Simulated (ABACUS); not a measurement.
# Geometry relaxation of Bi (part 2 of 2)

Continued. System: Bi (Im-3m, 1 atom in the cell). Method: Kohn-Sham DFT of a periodic cell, M06-L, SG15 ONCV 1.2 PBE, no spin polarisation (ABACUS 3.10.1); cutoff 1034.03 eV, 6×6×6 k-mesh, fermi-dirac of 0.05 eV. The structure derives from a Materials Project entry.

Geometry of the input (Å; fractional positions):
```
1.9814  1.9814  1.9814
-1.9814  1.9814  1.9814
-1.9814  -1.9814  1.9814
Bi 0.0000  0.0000  0.0000
```

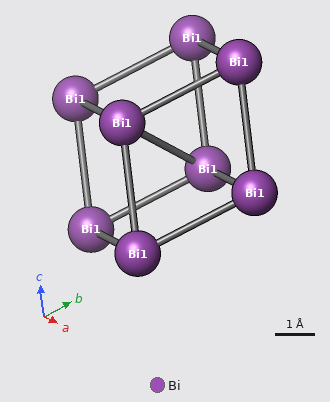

Fig. 1: The geometry at step 1 of the log (ball-and-stick view of the cell of the calculation, seen slightly off an axis; atoms are numbered from 1 in the order of the input).

## The program's output, continued
```
----------------------------------------------------------
 E_KohnSham     -135.3529753887      -1841.5717065396
 E_Harris       -135.3283779535      -1841.2370412656
 E_Fermi        0.8956997804         12.1866207113
----------------------------------------------------------

 PW ALGORITHM --------------- ION=   1  ELEC=   7--------------------------------

 Density error is 0.000233068943018
                          Error Threshold = 9.78365757542e-07
----------------------------------------------------------
     Energy           Rydberg                 eV
----------------------------------------------------------
 E_KohnSham     -135.3531829296      -1841.5745302794
 E_Harris       -135.3012590138      -1840.8680691620
 E_Fermi        0.8955539653         12.1846367941
----------------------------------------------------------

 PW ALGORITHM --------------- ION=   1  ELEC=   8--------------------------------

 Density error is 0.000274321163814
                          Error Threshold = 9.78365757542e-07
----------------------------------------------------------
     Energy           Rydberg                 eV
----------------------------------------------------------
 E_KohnSham     -135.3511851130      -1841.5473485900
 E_Harris       -135.2902019935      -1840.7176306823
 E_Fermi        0.8955390673         12.1844340973
----------------------------------------------------------

 PW ALGORITHM --------------- ION=   1  ELEC=   9--------------------------------

 Density error is 1.58528295109e-05
                          Error Threshold = 9.78365757542e-07
----------------------------------------------------------
     Energy           Rydberg                 eV
----------------------------------------------------------
 E_KohnSham     -135.3520162426      -1841.5586566873
 E_Harris       -135.3806201218      -1841.9478324294
 E_Fermi        0.8950172350         12.1773342048
----------------------------------------------------------

 PW ALGORITHM --------------- ION=   1  ELEC=  10--------------------------------

 Density error is 1.72012620744e-06
                          Error Threshold = 1.05685530073e-07
----------------------------------------------------------
     Energy           Rydberg                 eV
----------------------------------------------------------
 E_KohnSham     -135.3520611219      -1841.5592673020
 E_Harris       -135.3651619609      -1841.7375133611
 E_Fermi        0.8951053965         12.1785337035
----------------------------------------------------------

 PW ALGORITHM --------------- ION=   1  ELEC=  11--------------------------------

 Density error is 5.03229484524e-06
                          Error Threshold = 1.14675080496e-08
----------------------------------------------------------
     Energy           Rydberg                 eV
----------------------------------------------------------
 E_KohnSham     -135.3520338507      -1841.5588962579
 E_Harris       -135.3649051464      -1841.7340192205
 E_Fermi        0.8949455067         12.1763582908
----------------------------------------------------------

 PW ALGORITHM --------------- ION=   1  ELEC=  12--------------------------------

 Density error is 1.09575269426e-08
                          Error Threshold = 1.14675080496e-08
----------------------------------------------------------
     Energy           Rydberg                 eV
----------------------------------------------------------
 E_KohnSham     -135.3520474827      -1841.5590817309
 E_Harris       -135.3512495958      -1841.5482259237
 E_Fermi        0.8950005444         12.1771071168
----------------------------------------------------------

 PW ALGORITHM --------------- ION=   1  ELEC=  13--------------------------------

 Density error is 7.77426258823e-10
                          Error Threshold = 7.30501796175e-11
----------------------------------------------------------
     Energy           Rydberg                 eV
----------------------------------------------------------
 E_KohnSham     -135.3520475052      -1841.5590820380
 E_KS(sigma->0) -135.3514536996      -1841.5510028976
 E_Harris       -135.3518444521      -1841.5563193579
 E_band         -5.3381218893        -72.6288743125
 E_one_elec     -36.8559770674       -501.4512934744
 E_Hartree      26.0412326200        354.3091465753
 E_xc           -15.1946927870       -206.7344012622
 E_Ewald        -109.3414226595      -1487.6663755959
 E_entropy(-TS) -0.0011876113        -0.0161582809
 E_descf        0.0000000000         0.0000000000
 E_exx          0.0000000000         0.0000000000
 E_Fermi        0.8950027744         12.1771374576
----------------------------------------------------------

 charge density convergence is achieved
 final etot is -1841.559082 eV
 EFERMI = 12.177137458 eV

 STATE ENERGY(eV) AND OCCUPATIONS    NSPIN == 1
[... levels at 4 further k points ...]

------------------------------------------------------------------------------------------
 TOTAL-FORCE (eV/Angstrom)
------------------------------------------------------------------------------------------
                       Bi1         0.0000000000         0.0000000000         0.0000000000
------------------------------------------------------------------------------------------

----------------------------------------------------------------
 TOTAL-STRESS (KBAR)
----------------------------------------------------------------
         3.5745789078         0.0000000000        -0.0000000000
         0.0000000000         3.5745789078         0.0000000000
        -0.0000000000         0.0000000000         3.5745789078
----------------------------------------------------------------
 TOTAL-PRESSURE: 3.574579 KBAR

 Largest gradient in force is 0.000000 eV/A.
 Threshold is 0.005000 eV/A.

 Largest gradient in stress is 3.574579 kbar.
 Threshold is 0.500000 kbar.

 Relaxation is not converged yet!
DIRECT COORDINATES
    atom                   x                   y                   z     mag                  vx                  vy                  vz
taud_Bi1            0.0000000000        0.0000000000        0.0000000000  0.0000        0.0000000000        0.0000000000        0.0000000000

                          Volume (Bohr^3) = 212.181685
                             Volume (A^3) = 31.442044

 Lattice vectors: (Cartesian coordinate: in unit of a_0)
            +0.501736           +0.501736           +0.501736
            -0.501736           +0.501736           +0.501736
            -0.501736           -0.501736           +0.501736
 Reciprocal vectors: (Cartesian coordinate: in unit of 2 pi/a_0)
            +0.996541           -0.000000           +0.996541
            -0.996541           +0.996541           -0.000000
            +0.000000           -0.996541           +0.996541

 -------------------------------------------
 STEP OF RELAXATION : 2
 -------------------------------------------

[... set-up of the moved cell ...]

 PW ALGORITHM --------------- ION=   2  ELEC=   1--------------------------------
 Notice: Threshold on eigenvalues was too large.
 hsover_error=0.150000 > DRHO=0.000010
 Origin diag ethr = 0.010000
 New diag ethr = 0.000000

 Density error is 0.000010669021
                          Error Threshold = 0.000000067730
----------------------------------------------------------
     Energy           Rydberg                 eV
----------------------------------------------------------
 E_KohnSham     -135.3519837263      -1841.5582142806
 E_Harris       -135.3918829921      -1842.1010716416
 E_Fermi        0.8834495261         12.0199474501
----------------------------------------------------------

[... 5 further cycles ...]
 PW ALGORITHM --------------- ION=   2  ELEC=   7--------------------------------

 Density error is 0.000000002775
                          Error Threshold = 0.000000000158
----------------------------------------------------------
     Energy           Rydberg                 eV
----------------------------------------------------------
 E_KohnSham     -135.3520573214      -1841.5592155930
 E_KS(sigma->0) -135.3514630265      -1841.5511297962
 E_Harris       -135.3519526839      -1841.5577919275
 E_band         -5.5192218592        -75.0928658108
 E_one_elec     -37.4356280373       -509.3378495154
 E_Hartree      26.2362937179        356.9630889654
 E_xc           -15.1883457484       -206.6480453724
 E_Ewald        -108.9631886638      -1482.5202380768
 E_entropy(-TS) -0.0011885898        -0.0161715938
 E_descf        0.0000000000         0.0000000000
 E_exx          0.0000000000         0.0000000000
 E_Fermi        0.8826366241         12.0088873512
----------------------------------------------------------

 charge density convergence is achieved
 final etot is -1841.55921559304 eV
 EFERMI = 12.00888735117 eV

 STATE ENERGY(eV) AND OCCUPATIONS    NSPIN == 1
[... levels at 4 further k points ...]

------------------------------------------------------------------------------------------
 TOTAL-FORCE (eV/Angstrom)
------------------------------------------------------------------------------------------
                       Bi1         0.0000000000         0.0000000000         0.0000000000
------------------------------------------------------------------------------------------

----------------------------------------------------------------
 TOTAL-STRESS (KBAR)
----------------------------------------------------------------
        -2.0860635506         0.0000000000        -0.0000000000
        -0.0000000000        -2.0860635506        -0.0000000000
         0.0000000000         0.0000000000        -2.0860635506
----------------------------------------------------------------
 TOTAL-PRESSURE: -2.086064 KBAR

 Largest gradient in force is 0.000000 eV/A.
 Threshold is 0.005000 eV/A.

 Largest gradient in stress is 2.086064 kbar.
 Threshold is 0.500000 kbar.

 Relaxation is not converged yet!
DIRECT COORDINATES
    atom                   x                   y                   z     mag                  vx                  vy                  vz
taud_Bi1            0.0000000000        0.0000000000        0.0000000000  0.0000        0.0000000000        0.0000000000        0.0000000000

                          Volume (Bohr^3) = 211.325689
                             Volume (A^3) = 31.315199

 Lattice vectors: (Cartesian coordinate: in unit of a_0)
            +0.501060           +0.501060           +0.501060
            -0.501060           +0.501060           +0.501060
            -0.501060           -0.501060           +0.501060
 Reciprocal vectors: (Cartesian coordinate: in unit of 2 pi/a_0)
            +0.997885           -0.000000           +0.997885
            -0.997885           +0.997885           -0.000000
            +0.000000           -0.997885           +0.997885

 -------------------------------------------
 STEP OF RELAXATION : 3
 -------------------------------------------

[... set-up of the moved cell ...]

 PW ALGORITHM --------------- ION=   3  ELEC=   1--------------------------------
 Notice: Threshold on eigenvalues was too large.
 hsover_error=0.150000 > DRHO=0.000004
 Origin diag ethr = 0.010000
 New diag ethr = 0.000000

 Density error is 0.000004489421
                          Error Threshold = 0.000000027329
----------------------------------------------------------
     Energy           Rydberg                 eV
----------------------------------------------------------
 E_KohnSham     -135.3520483965      -1841.5590941636
 E_Harris       -135.3298827236      -1841.2575147121
 E_Fermi        0.8871330297         12.0700640880
----------------------------------------------------------

[... 3 further cycles ...]
 PW ALGORITHM --------------- ION=   3  ELEC=   5--------------------------------

 Density error is 0.000000007918
                          Error Threshold = 0.000000000142
----------------------------------------------------------
     Energy           Rydberg                 eV
----------------------------------------------------------
 E_KohnSham     -135.3520633467      -1841.5592975714
 E_KS(sigma->0) -135.3514692356      -1841.5512142759
 E_Harris       -135.3522578453      -1841.5619438618
 E_band         -5.4485276165        -74.1310212945
 E_one_elec     -37.2104110519       -506.2736152278
 E_Hartree      26.1604430065        355.9310870924
 E_xc           -15.1907944656       -206.6813618790
 E_Ewald        -109.1101126135      -1484.5192409659
 E_entropy(-TS) -0.0011882221        -0.0161665910
 E_descf        0.0000000000         0.0000000000
 E_exx          0.0000000000         0.0000000000
 E_Fermi        0.8874366919         12.0741956239
----------------------------------------------------------

 charge density convergence is achieved
 final etot is -1841.55929757140 eV
 EFERMI = 12.07419562390 eV

 STATE ENERGY(eV) AND OCCUPATIONS    NSPIN == 1
 1/4 kpoint (Cartesian) = 0.00000 0.00000 0.00000 (2315 pws)
       1     -10.703233       0.009259
       2     -10.703233       0.009259
       3     -10.703233       0.009259
       4     -10.557519       0.009259
       5     -10.557519       0.009259
       6      -1.542324       0.009259
       7      17.316112       0.000000
       8      17.316112       0.000000
       9      17.316112       0.000000
      10      20.762607       0.000000
      11      22.779080       0.000000
      12      22.779080       0.000000

 2/4 kpoint (Cartesian) = 0.00000 0.16631 0.16631 (2343 pws)
       1     -10.713498       0.111111
       2     -10.687148       0.111111
       3     -10.650539       0.111111
       4     -10.568739       0.111111
       5     -10.559471       0.111111
       6      -1.054416       0.111111
       7      13.739853       0.000000
       8      16.213909       0.000000
       9      16.868476       0.000000
      10      20.291983       0.000000
      11      21.736663       0.000000
      12      22.487841       0.000000

 3/4 kpoint (Cartesian) = 0.00000 0.33263 0.33263 (2329 pws)
       1     -10.733966       0.111111
       2     -10.671625       0.111111
       3     -10.576876       0.111111
       4     -10.563208       0.111111
       5     -10.543154       0.111111
       6       0.268791       0.111111
       7       9.441900       0.111111
       8      14.642136       0.000000
       9      16.012372       0.000000
      10      18.683971       0.000000
      11      20.740016       0.000000
      12      23.453521       0.000000

 4/4 kpoint (Cartesian) = 0.00000 0.49894 0.49894 (2342 pws)
       1     -10.744178       0.055556
       2     -10.675644       0.055556
       3     -10.570275       0.055556
       4     -10.565021       0.055556
       5     -10.488436       0.055556
       6       1.335153       0.055556
       7       7.316322       0.055556
       8      14.013094       0.000000
       9      15.625455       0.000000
      10      18.184614       0.000000
      11      20.400909       0.000000
      12      24.557796       0.000000

------------------------------------------------------------------------------------------
 TOTAL-FORCE (eV/Angstrom)
------------------------------------------------------------------------------------------
                       Bi1         0.0000000000         0.0000000000         0.0000000000
------------------------------------------------------------------------------------------

----------------------------------------------------------------
 TOTAL-STRESS (KBAR)
----------------------------------------------------------------
         0.0088531541         0.0000000000        -0.0000000000
        -0.0000000000         0.0088531541         0.0000000000
        -0.0000000000        -0.0000000000         0.0088531541
----------------------------------------------------------------
 TOTAL-PRESSURE: 0.008853 KBAR

 Largest gradient in force is 0.000000 eV/A.
 Threshold is 0.005000 eV/A.

 Largest gradient in stress is 0.008853 kbar.
 Threshold is 0.500000 kbar.

 Relaxation is converged!

 --------------------------------------------
 !FINAL_ETOT_IS -1841.5592975714046133 eV
 --------------------------------------------
```

## Trajectory as extended XYZ (Å, eV, eV/Å), 3 frames, from step=0 to step=2
```
1
Lattice="1.9814 1.9814 1.9814 -1.9814 1.9814 1.9814 -1.9814 -1.9814 1.9814" Properties=species:S:1:pos:R:3:forces:R:3 step=0 energy=-1841.55908 pressure_GPa=0.36
Bi    0.0000    0.0000    0.0000    0.0000   0.0000   0.0000
1
Lattice="1.9883 1.9883 1.9883 -1.9883 1.9883 1.9883 -1.9883 -1.9883 1.9883" Properties=species:S:1:pos:R:3:forces:R:3 step=1 energy=-1841.55922 pressure_GPa=-0.21
Bi    0.0000    0.0000    0.0000    0.0000   0.0000   0.0000
1
Lattice="1.9856 1.9856 1.9856 -1.9856 1.9856 1.9856 -1.9856 -1.9856 1.9856" Properties=species:S:1:pos:R:3:forces:R:3 step=2 energy=-1841.55930 pressure_GPa=0.00
Bi    0.0000    0.0000    0.0000    0.0000   0.0000   0.0000
```

Hardware: the M06-L cell relaxation behind this on 4 MPI ranks of AMD EPYC 9R45 (Zen 5). Launch command: `OMP_NUM_THREADS=1 mpirun -np 4 abacus > log`.
